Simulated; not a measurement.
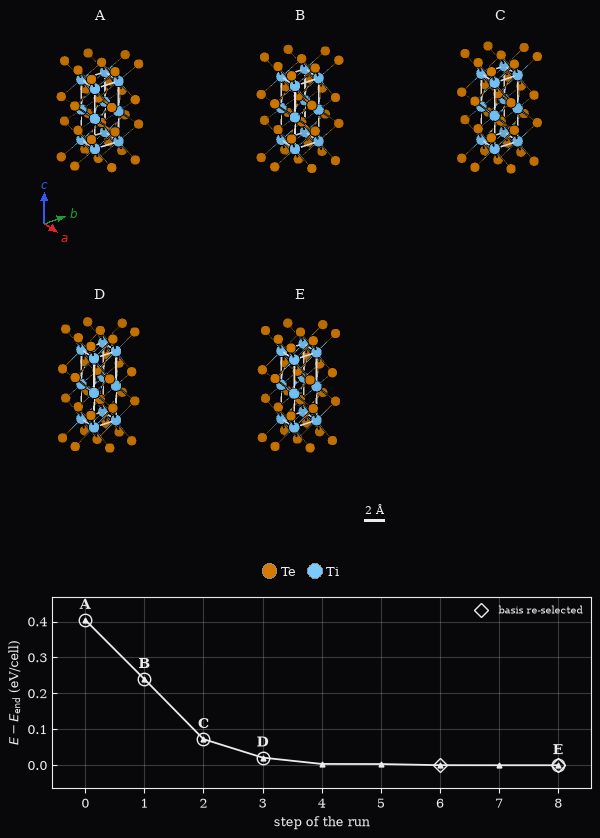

Frames of a relaxation of crystalline TiTe (set up in P6_3/mmc), marked on the history of the run. Style: ball-and-stick. Shown: the cell of the calculation, slightly off an axis.

The run lets cell and atoms move.

Method: Kohn-Sham DFT of a periodic cell, HSE06, built-in PAW.

Input
```yaml
crystal:
  lattice:
    - [3.842, 0.0, 0.0]
    - [-1.921, 3.3272696013, 0.0]
    - [0.0, 0.0, 6.403]
  atoms:
    - { symbol: Te, position: [0.6666666667, 0.3333333333, 0.75] }
    - { symbol: Te, position: [0.3333333333, 0.6666666667, 0.25] }
    - { symbol: Ti, position: [0.0, 0.0, 0.5] }
    - { symbol: Ti, position: [0.0, 0.0, 0.0] }
hamiltonian:
  xc: hse06
  pseudopotentials: { kind: paw }
kpoints:
  mp_grid: { grid: [6, 6, 4] }
scf:
  occupations: { method: fermi_dirac, width: 0.05 }
output:
  forces: true
  stress: true
  eigenvalues: true
  write_density: true
  write_potential: true
  elf: true
  volumetric_format: npy
relax:
  f_tol: 0.01
  max_steps: 40
  cell: { stress_tol: 0.05 }
```

**Describe the path.**

The energy falls by 0.404 eV per cell of the calculation in 6 accepted moves (8 points after the start). All forces vanish by symmetry, so only the cell relaxes. The pressure goes from 4.70 to 0.01 GPa. At 2 points the geometry stayed and the basis and grid were re-selected for the new cell (energy shift of 3.2 meV per cell of the calculation at most each time). The atoms keep their places relative to the cell (all moves are under 0.005 Å). The volume changes by +0.8 %, with a = b 3.842 → 3.635 Å (−5.4 %), c 6.403 → 7.214 Å (+12.7 %). Some distances before and after: Te–Ti 2.735 → 2.767 Å. Among the angles between lasting bonds that change: Ti–Te–Ti 71.6° → 81.4°, Ti–Te–Ti 89.2° → 82.1°, Te–Ti–Te 90.8° → 97.9°. The space group stays P6_3/mmc (No. 194). From step 0 to 1: volume +5.5 %, energy −0.165 eV per cell of the calculation. From step 1 to 2: volume −0.6 %, energy −0.167 eV per cell of the calculation. From step 2 to 3: volume −4.7 %, energy −51.4 meV per cell of the calculation. From step 3 to 8: volume +1.0 %, energy −21.2 meV per cell of the calculation.

```csv
step,"E − E(0), meV/atom","pressure, GPa","volume, Å³/atom",note
0,0.00,4.70,20.463,
1,-41.16,-1.73,21.595,
2,-82.94,-2.62,21.455,
3,-95.79,0.05,20.438,
4,-100.20,0.06,20.592,
5,-100.27,0.00,20.626,
6,-101.06,0.10,20.626,"same geometry, new basis"
7,-101.09,0.01,20.633,
8,-101.10,0.01,20.633,"same geometry, new basis"
```

The HSE06 cell relaxation behind this (4 atoms in its input) took 4.7 min (wall time) on one NVIDIA H100 GPU, with 2 threads of AMD EPYC 7R13 (Zen 3). The host was shared with other jobs. The program was a development build.
